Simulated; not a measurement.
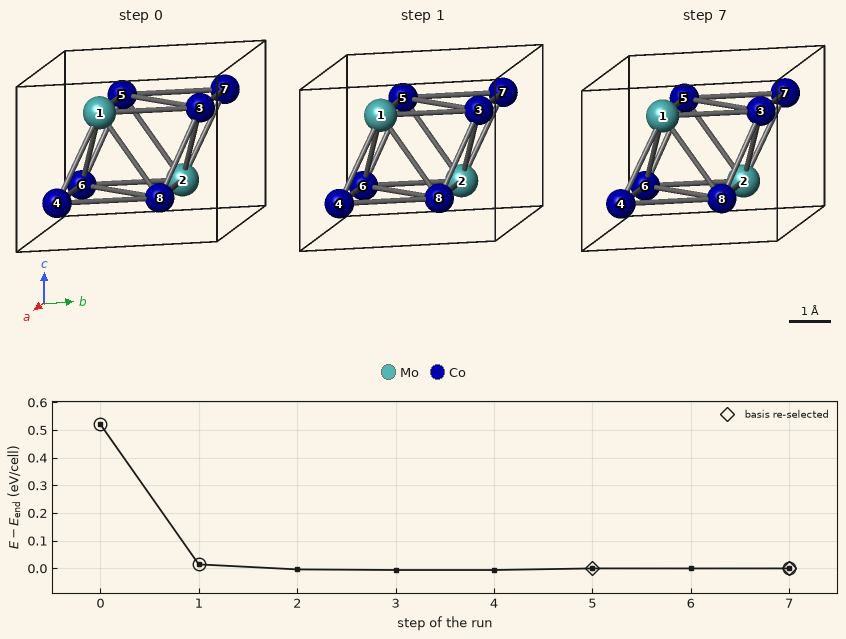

Frames of a relaxation of a crystal of Co3Mo (set up in P6_3/mmc), marked on the history of the run. A ball-and-stick model of the cell of the calculation, seen slightly off an axis.

The run lets cell and atoms move.

These are results of Kohn-Sham DFT of a periodic cell, LDA, built-in PAW, not measurements.

The input:
```yaml
crystal:
  lattice:
    - [5.1245, 0.0, 0.0]
    - [-2.56225, 4.4379471817, 0.0]
    - [0.0, 0.0, 4.1125]
  atoms:
    - { symbol: Mo, position: [0.6666666667, 0.3333333333, 0.75], spin: 1.0 }
    - { symbol: Mo, position: [0.3333333333, 0.6666666667, 0.25], spin: 1.0 }
    - { symbol: Co, position: [0.6745999999, 0.8372999999, 0.75], spin: 2.0 }
    - { symbol: Co, position: [0.8372999999, 0.1627000001, 0.25], spin: 2.0 }
    - { symbol: Co, position: [0.1627000001, 0.3254000001, 0.75], spin: 2.0 }
    - { symbol: Co, position: [0.3254000001, 0.1627000001, 0.25], spin: 2.0 }
    - { symbol: Co, position: [0.1627000001, 0.8372999999, 0.75], spin: 2.0 }
    - { symbol: Co, position: [0.8372999999, 0.6745999999, 0.25], spin: 2.0 }
hamiltonian:
  xc: lda
  pseudopotentials: { kind: paw }
magnetization:
  spin_polarized: true
kpoints:
  mp_grid: { grid: [6, 6, 7] }
scf:
  occupations: { method: fermi_dirac, width: 0.05 }
output:
  forces: true
  stress: true
  eigenvalues: true
  write_density: true
  write_potential: true
  elf: true
  volumetric_format: npy
relax:
  f_tol: 0.01
  max_steps: 40
  cell: { stress_tol: 0.05 }
```

Command:
```bash
dft run input.yaml --threads 4 --pin off --max-ram 11264MiB --backend cpu --events-out ev --progress --plain --runs-dir out
```

What happens along the run?

Over 5 accepted moves (7 points after the start) the energy falls by 0.521 eV per cell of the calculation. Largest force component: 0.11 eV/Å at the start, 0.00012 eV/Å at the end. The pressure goes from −20.99 to 0.00 GPa. The SCF was repeated twice at an unchanged geometry on a basis and grid sized afresh for the cell, which shifted the energy by 5.8 meV per cell of the calculation at most. The largest moves relative to the cell, 0.011 Å, are those of Co3, Co4, Co5, Co6, Co7 and Co8. Co4 goes along [1 −1 0]. Mo stays in place. Cell: a 5.125 → 4.996 Å (−2.5 %), b 5.124 → 4.996 Å (−2.5 %), c 4.112 → 3.990 Å (−3.0 %). Volume −7.8 %. Among the contacts that change: Co3–Co5 2.501 → 2.419 Å, Co3–Co4 2.513 → 2.436 Å, Mo1–Co4 2.554 → 2.489 Å, Mo1–Co3 2.562 → 2.498 Å. The space group stays P6_3/mmc (No. 194). The program noted that the starting moments weren't kept. Energy changes below include the shifts from bases selected anew. From step 0 to 1: volume −7.1 %, energy −0.506 eV per cell of the calculation. From step 1 to 7: Co atoms move most (0.02 Å), volume −0.8 %, energy −14.6 meV per cell of the calculation.

```tsv
step	E − E(0), meV/atom	largest force component, eV/Å	pressure, GPa	volume, Å³/atom	note
0	0.00	0.1062	-20.99	11.691	
1	-63.30	0.2853	-2.13	10.867	
2	-65.58	0.1177	0.25	10.780	
3	-65.85	0.0028	-0.02	10.788	
4	-65.85	0.0002	0.00	10.787	
5	-65.12	0.0006	-0.16	10.787	same geometry, new basis
6	-65.13	0.0002	0.00	10.782	
7	-65.13	0.0001	0.00	10.782	same geometry, new basis
```

Run time: the LDA cell relaxation behind this (8 atoms in its input) took 5.4 min (wall time) on 4 threads of Intel Xeon at 2.5 GHz (Skylake/Cascade Lake), with a peak memory of 0.79 GiB. The host was shared, so the time is rough. The program was a development build.
